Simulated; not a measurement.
System: MoPb2O5, space group C2/m, 16 atoms in the primitive cell, relaxed with r2SCAN.

```
Mo Pb O
1.0
     7.12946   -2.90843    0.00038
     7.12946    2.90843    0.00038
    -2.93812    0.00000    6.74497
Mo Pb O
2 4 10
Direct
  0.83123 0.83123 0.33942
  0.16877 0.16877 0.66058
  0.51223 0.51223 0.25452
  0.48777 0.48777 0.74548
  0.13598 0.13598 0.11328
  0.86402 0.86402 0.88672
  0.74703 0.25297 0.00000
  0.25297 0.74703 0.00000
  0.70085 0.70085 0.30307
  0.29915 0.29915 0.69693
  0.90265 0.38718 0.77959
  0.61282 0.09735 0.22041
  0.91027 0.91027 0.59904
  0.08973 0.08973 0.40096
  0.38718 0.90265 0.77959
  0.09735 0.61282 0.22041
```

PBE, built-in PAW set, no spin polarisation, no spin-orbit coupling, 6×6×4 k mesh, 420 eV cutoff.

Predict the main features of the density of states.

There is a gap; over the k points computed it is 2.80 eV (indirect; the smallest direct gap on the k mesh is 3.00 eV). Within the window shown, the tallest peak of the filled states lies 1.6 eV under the valence-band top, at about 21 states per eV and cell.

Spin-orbit coupling is left out, which matters for Pb. The cell is at 3 GPa in this functional. The cell comes from a database of computed structures, and whether it is the stable form of this composition wasn't checked.

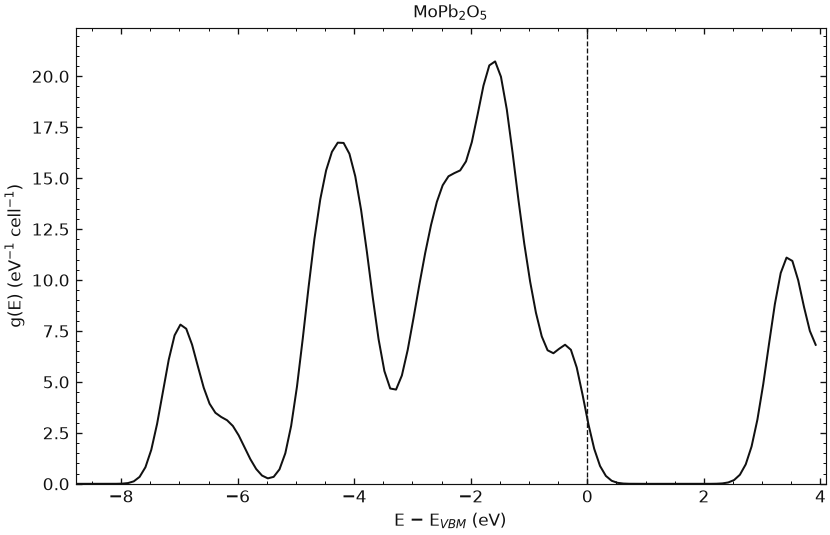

Density of states. Energies are counted from the top of the valence band. The DOS curve is built from the levels of the k mesh with Gaussians 0.55 eV wide, which also blur the band edges; ripples of that width can come from the mesh.

The PBE band structure behind this (16 atoms in its input) took 21 s of wall time on one NVIDIA H100 GPU, with 2 threads of AMD EPYC 7R13 (Zen 3). The host was shared, and the program was a development build.
